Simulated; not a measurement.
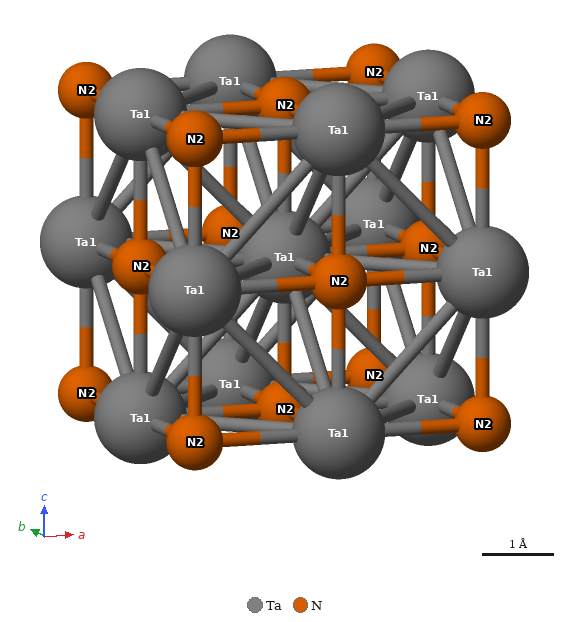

The input geometry of the first run (ball-and-stick view of the cell 4 times as large as that of the calculation, set on its symmetry axes, seen slightly off an axis; atoms are numbered from 1 in the order of the input).

## Two runs on TaN

System: TaN (Fm-3m, 2 atoms in the cell).
Method of the first run: DFT PBEsol, scalar-relativistic, plane waves, PAW, no spin polarisation.

The structure derives from an entry of the Crystallography Open Database. Text and figures count atoms from 1; the logs count them from 0 in places.

**Input file, the first run**
```yaml
crystal:
  lattice:
    - [0.0, 2.1878447055, 2.1878447055]
    - [2.1878447055, 0.0, 2.1878447055]
    - [2.1878447055, 2.1878447055, 0.0]
  atoms:
    - { symbol: Ta, position: [0.5, 0.5, 0.5] }
    - { symbol: "N", position: [0.0, 0.0, 0.0] }
basis:
  ecutwfc: 420
kpoints:
  mp_grid: { grid: [26, 26, 26] }
hamiltonian:
  xc: pbesol
scf:
  occupations: { method: gaussian, width: 0.15 }
output:
  forces: true
  stress: true
  eigenvalues: true
  write_density: true
  write_potential: true
  elf: true
  volumetric_format: npy
```

Command:
```bash
dft run input.yaml --threads 1 --pin off --max-ram 2560MiB --backend cpu --events-out ev --progress --plain --runs-dir out
```

Hardware: 1 thread of Arm Neoverse V1, 24 GiB of memory available, shared host.

**Output, shortened to warnings, some set-up lines, iterations and results (the first run)**
```
Basis set: ecut = 420 eV, 411 PW (Γ), exchange–correlation on 48×48×48 points (8 copies of the dense FFT grid, shifted against one another)
Symmetry: 48 space group operations
k-points: 511 of 17576
Initial density: superposition of atomic densities (neutral atoms: chi_scale 0, normalization atom), corrected by the library's trained network
[...]
SCF iter   1: F=—  HF=-10187.076435 eV  |F-HF|=—  |Δ(HF+E_count)|=         —  Δρ=1.44e-2  dr2=4.46e-2  ethr=1.77e-3  ⟨swp⟩=5.2  Hψ=77359  notcnv=0  defer=162
SCF iter   2: F=—  HF=-10187.070178 eV  |F-HF|=—  |Δ(HF+E_count)|=   6.26e-3  Δρ=9.41e-3  dr2=2.08e-2  ethr=2.48e-4  ⟨swp⟩=1.0  Hψ=12775  notcnv=0  defer=162
SCF iter   3: F=—  HF=-10187.065131 eV  |F-HF|=—  |Δ(HF+E_count)|=   5.05e-3  Δρ=8.92e-4  dr2=1.21e-4  ethr=1.16e-4  ⟨swp⟩=2.0  Hψ=9011  notcnv=0  defer=162
SCF iter   4: F=—  HF=-10187.065059 eV  |F-HF|=—  |Δ(HF+E_count)|=   7.15e-5  Δρ=1.16e-4  dr2=3.46e-6  ethr=6.72e-7  ⟨swp⟩=2.3  Hψ=11638  notcnv=0  defer=162
SCF iter   5: F=—  HF=-10187.065059 eV  |F-HF|=—  |Δ(HF+E_count)|=   7.32e-8  Δρ=1.47e-5  dr2=1.51e-8  ethr=1.92e-8  ⟨swp⟩=2.7  Hψ=11457  notcnv=0  defer=162
SCF iter   6: F=-10187.065059 eV  HF=-10187.065059 eV  |F-HF|=3.00e-10  |Δ(HF+E_count)|=   5.14e-9  Δρ=2.02e-6  dr2=1.46e-10  ethr=8.37e-11  ⟨swp⟩=8.9  Hψ=50951  notcnv=0
SCF 1 converged in 6 iterations: F = -10187.065059 eV  dr2 = 1.46e-10
SCF converged after 6 iterations
Free energy (F): -10187.065059 eV
Harris-Foulkes:  -10187.065059 eV  (|F-HF|=3.00e-10)
Internal energy: -10187.056878 eV  (E = F + TS)
E sigma→0 (E₀):  -10187.060969 eV
Entropy (-TS):   -0.008181 eV (-4.090 meV/atom)
Fermi energy:    21.887792 eV
--- Per-component energies (eV) ---
  E_band       = -40.879435
  E_kinetic    = 501.620346
  E_local      = -574.530134  (includes V_loc(G=0)·N_el)
  E_nonlocal   = 62.962171
  E_hartree    = 193.309070
  E_xc         = -278.426271
  E_vxc        = -282.381569  (∫ρ·V_xc dr)
  E_paw        = -8395.600247  (= ΣΔE_a)
  E_vpaw       = -135.168599  (= ΣTr[D̂ρ^β])
  E_aug_tail   = 0.000239  (compensation charges beyond the density's cutoff)
  E_ewald      = -1696.633799
  E_core_change = 0.241745  (= ΣΔE_core)
  E_smearing   = -0.008181  (= −TS)
  E_closure    = 0.000000  (closes the sum)
  Σ components = -10187.065059   (vs F -10187.065059, Δ=0.00e0)
--- Forces (eV/Å), atoms counted from 1 ---
  atom   1  Ta     0.00000000    -0.00000000     0.00000000
  atom   2  N     -0.00000000     0.00000000    -0.00000000
  max |Σ_I F_I| component: 3.37e-29 eV/Å
--- Stress (GPa, compression-positive) ---
       -0.019026      -0.000000       0.000000
       -0.000000      -0.019026       0.000000
        0.000000       0.000000      -0.019026
  P = ⅓ Tr σ = -0.0190 GPa (-0.190 kbar)
```

The input of the second run differs as follows (lines with − go, lines with + come):
```diff
+  symmetry: { detect: false }
-  mp_grid: { grid: [26, 26, 26] }
+  mp_grid: { grid: [8, 8, 8] }
-  write_density: true
-  write_potential: true
-  elf: true
-  volumetric_format: npy
```

What does this change do to the results?

The free energy of the second run is 13.8 meV per atom higher, which measures how much it depends on this numerical setting. The pressure goes from −0.02 to 0.22 GPa. The number of SCF iterations is the same. The irreducible k-points go from 511 to 260. On the same kind of shared host the second run took about 0.66 times as long.

**Output, shortened to warnings, some set-up lines, iterations and results (the second run)**
```
Basis set: ecut = 420 eV, 411 PW (Γ), exchange–correlation on 48×48×48 points (8 copies of the dense FFT grid, shifted against one another)
Symmetry: 1 space group operations
k-points: 260 of 512 (time reversal used)
Initial density: superposition of atomic densities (neutral atoms: chi_scale 0, normalization atom), corrected by the library's trained network
[...]
SCF iter   1: F=—  HF=-10187.048588 eV  |F-HF|=—  |Δ(HF+E_count)|=         —  Δρ=1.43e-2  dr2=4.40e-2  ethr=1.77e-3  ⟨swp⟩=5.1  Hψ=39352  notcnv=0  defer=92
SCF iter   2: F=—  HF=-10187.039284 eV  |F-HF|=—  |Δ(HF+E_count)|=   9.30e-3  Δρ=5.71e-3  dr2=7.91e-3  ethr=2.45e-4  ⟨swp⟩=1.0  Hψ=6500  notcnv=0  defer=92
SCF iter   3: F=—  HF=-10187.037395 eV  |F-HF|=—  |Δ(HF+E_count)|=   1.89e-3  Δρ=6.19e-4  dr2=5.97e-5  ethr=4.40e-5  ⟨swp⟩=2.0  Hψ=4620  notcnv=0  defer=92
SCF iter   4: F=—  HF=-10187.037371 eV  |F-HF|=—  |Δ(HF+E_count)|=   2.48e-5  Δρ=7.33e-5  dr2=1.22e-6  ethr=3.32e-7  ⟨swp⟩=1.7  Hψ=4474  notcnv=0  defer=92
SCF iter   5: F=-10187.037370 eV  HF=-10187.037370 eV  |F-HF|=1.25e-9  |Δ(HF+E_count)|=   2.17e-7  Δρ=8.91e-6  dr2=7.00e-9  ethr=6.79e-9  ⟨swp⟩=2.4  Hψ=5403  notcnv=0  …
SCF iter   6: F=-10187.037370 eV  HF=-10187.037370 eV  |F-HF|=6.55e-11  |Δ(HF+E_count)|=   1.92e-9  Δρ=9.53e-7  dr2=1.23e-10  ethr=3.89e-11  ⟨swp⟩=5.8  Hψ=19209  notcnv=0
SCF 1 converged in 6 iterations: F = -10187.037370 eV  dr2 = 1.23e-10
SCF converged after 6 iterations
Free energy (F): -10187.037370 eV
Harris-Foulkes:  -10187.037370 eV  (|F-HF|=6.55e-11)
Internal energy: -10187.027429 eV  (E = F + TS)
E sigma→0 (E₀):  -10187.032400 eV
Entropy (-TS):   -0.009941 eV (-4.971 meV/atom)
Fermi energy:    21.949230 eV
--- Per-component energies (eV) ---
  E_band       = -40.739735
  E_kinetic    = 501.739236
  E_local      = -574.718359  (includes V_loc(G=0)·N_el)
  E_nonlocal   = 62.971188
  E_hartree    = 193.424235
  E_xc         = -278.429215
  E_vxc        = -282.384828  (∫ρ·V_xc dr)
  E_paw        = -8395.622700  (= ΣΔE_a)
  E_vpaw       = -135.195691  (= ΣTr[D̂ρ^β])
  E_aug_tail   = 0.000240  (compensation charges beyond the density's cutoff)
  E_ewald      = -1696.633799
  E_core_change = 0.241745  (= ΣΔE_core)
  E_smearing   = -0.009941  (= −TS)
  E_closure    = -0.000000  (closes the sum)
  Σ components = -10187.037370   (vs F -10187.037370, Δ=0.00e0)
--- Forces (eV/Å), atoms counted from 1 ---
  atom   1  Ta    -0.00000000     0.00000084    -0.00000088
  atom   2  N      0.00000005    -0.00000074     0.00000082
  max |Σ_I F_I| component: 1.04e-7 eV/Å
--- Stress (GPa, compression-positive) ---
        0.223507       0.000001       0.000015
        0.000001       0.223503       0.000004
        0.000015       0.000004       0.223502
  P = ⅓ Tr σ = 0.2235 GPa (2.235 kbar)
```

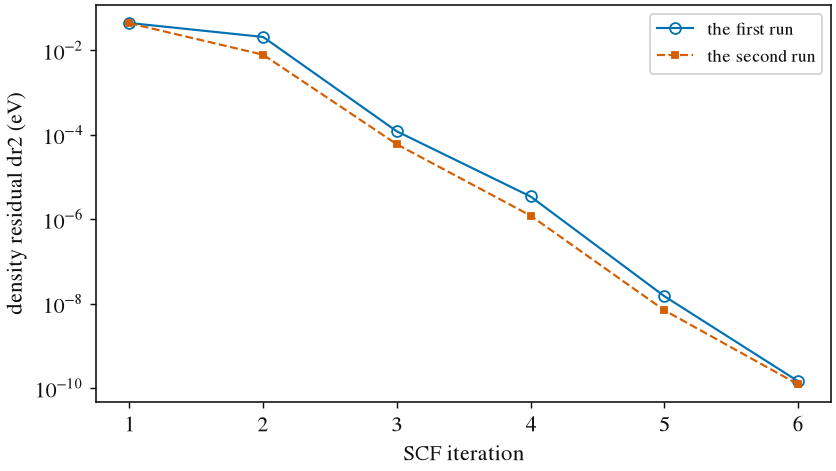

Convergence of the two runs: density residual dr2 against the SCF iteration. The first run takes 6 iterations in all, and the second run takes 6.

**The two runs side by side**

```tsv
quantity	the first run	the second run
outcome	converged	converged
free energy per atom (eV)	−5093.5325	−5093.5187
energy per atom, smearing taken to zero (eV)	−5093.5305	−5093.5162
gap on the mesh (eV)	0.00	0.00
pressure (GPa)	−0.02	0.22
largest force (eV/Å)	0.000	0.000
SCF iterations	6	6
irreducible k-points	511	260
plane waves at Γ	411	411
wall time (shared host)	16 s	11 s
```

For both runs: Spin–orbit coupling is left out, which matters for Ta. For the second run: These settings are looser than, or depart from, a standard set-up, so the numbers are not reference values for this system.
